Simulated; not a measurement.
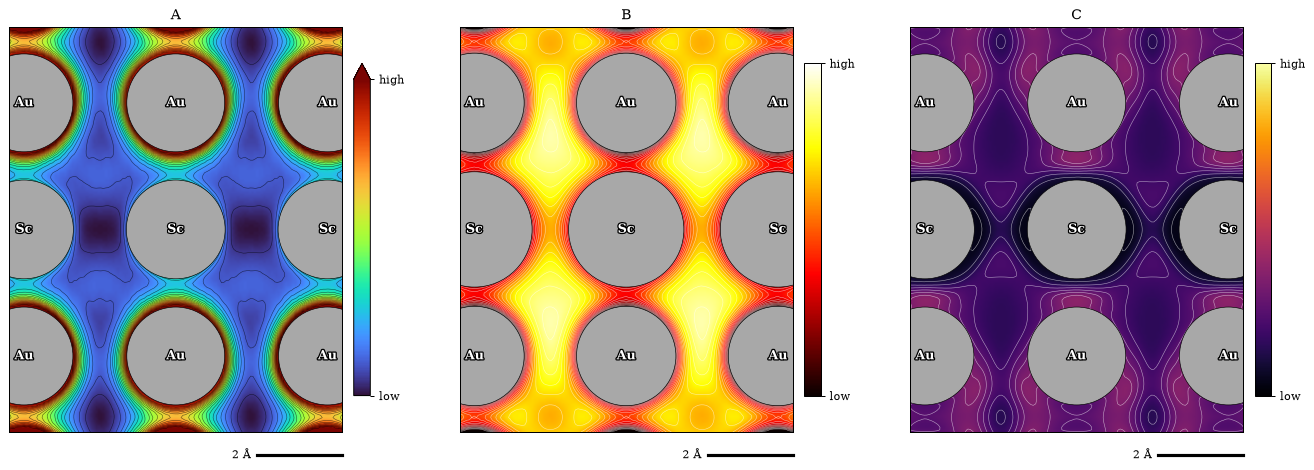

ScAu$_{2}$: 3 fields on the (010) plane of the conventional cell, with unlabelled colour scales. Grey discs cover the atomic cores.

Space group I4/mmm; a structure from a database of computed crystals, not necessarily the ambient phase; started from the database_139 prototype, which need not be the ambient phase; computed without spin polarisation.

Computed with DFT PBE, scalar-relativistic, plane waves, PAW.

### Match the panels to the quantities (electron localisation function, electrostatic potential energy of an electron and valence pseudo-density).

Panel A: valence pseudo-density. Panel B: electrostatic potential energy of an electron (low next to the atoms, rising into the space between them). Panel C: electron localisation function. From the grid: Sc–Au (2.97 Å): ρ is about 0.21 e/Å³ halfway, with its minimum of 0.18 e/Å³ about 1.3 Å from Sc; the ELF is about 0.30 at the midpoint.

Time and hardware: the PBE cell relaxation behind this (3 atoms in its input) needed 4.4 min of wall time on one thread of Arm Neoverse V1, with a peak memory of 0.83 GiB. The host was shared, so the time is rough. The program was a development build.
